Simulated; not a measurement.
Consider HfS (slab).

```cif
data_structure
_symmetry_space_group_name_H-M 'P 1'
_symmetry_Int_Tables_number 1
_cell_length_a 3.3584
_cell_length_b 3.4075
_cell_length_c 24.6949
_cell_angle_alpha 90.000
_cell_angle_beta 90.000
_cell_angle_gamma 90.000
_cell_volume 282.60
loop_
_atom_site_label
_atom_site_type_symbol
_atom_site_fract_x
_atom_site_fract_y
_atom_site_fract_z
_atom_site_occupancy
S1 S 0.00000 0.50000 0.30371 1
Hf1 Hf 0.50000 0.00000 0.34296 1
S2 S 0.50000 0.50000 0.42148 1
Hf2 Hf 0.00000 0.00000 0.46074 1
S3 S 0.00000 0.50000 0.53926 1
Hf3 Hf 0.50000 0.00000 0.57852 1
S4 S 0.50000 0.50000 0.65704 1
Hf4 Hf 0.00000 0.00000 0.69629 1
```

Not relaxed (largest force component 0.3 eV/Å).

Computed with DFT PBEsol, scalar-relativistic, plane waves, PAW.

### What can the converged valence pseudo-density and electron localisation function tell about the bonding?

Hf–S (2.58 Å): ρ is about 0.39 e/Å³ halfway; the ELF peaks at about 0.85 in the valence shell of S, 0.8 Å from its nucleus, and is about 0.30 at the midpoint; no localised pair shows between them.

### Metal or insulator at this level of theory?

It has no gap at the Fermi level at this level of theory.

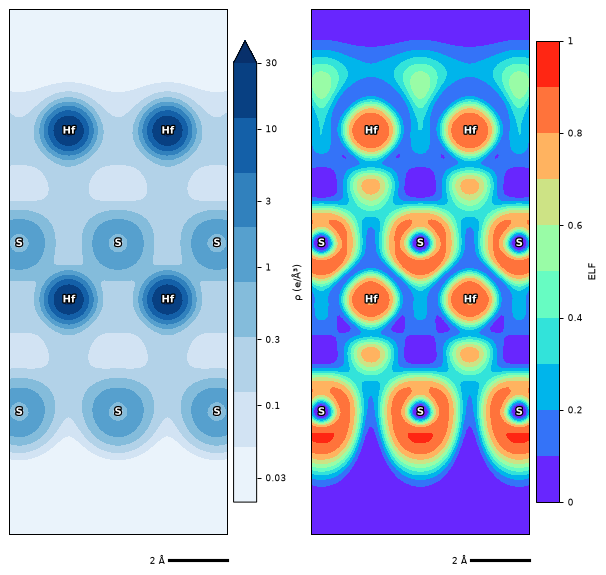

Computed valence pseudo-density and electron localisation function on the (100) plane of the calculation cell, a cut from vacuum to vacuum, in this order. 

The density is the valence pseudo-density of a PAW calculation; it isn't the true density close to the nuclei.

Timing: the PBEsol single point behind this (8 atoms in its input) took 2 min on one thread of virtual AMD Turin (Zen 5), with a peak memory of 0.82 GiB. Launch command: `dft run input.yaml --threads 1 --pin off --max-ram 2560MiB --backend cpu --events-out ev --progress --plain --runs-dir out`. The host was shared with other jobs. The program was a development build.
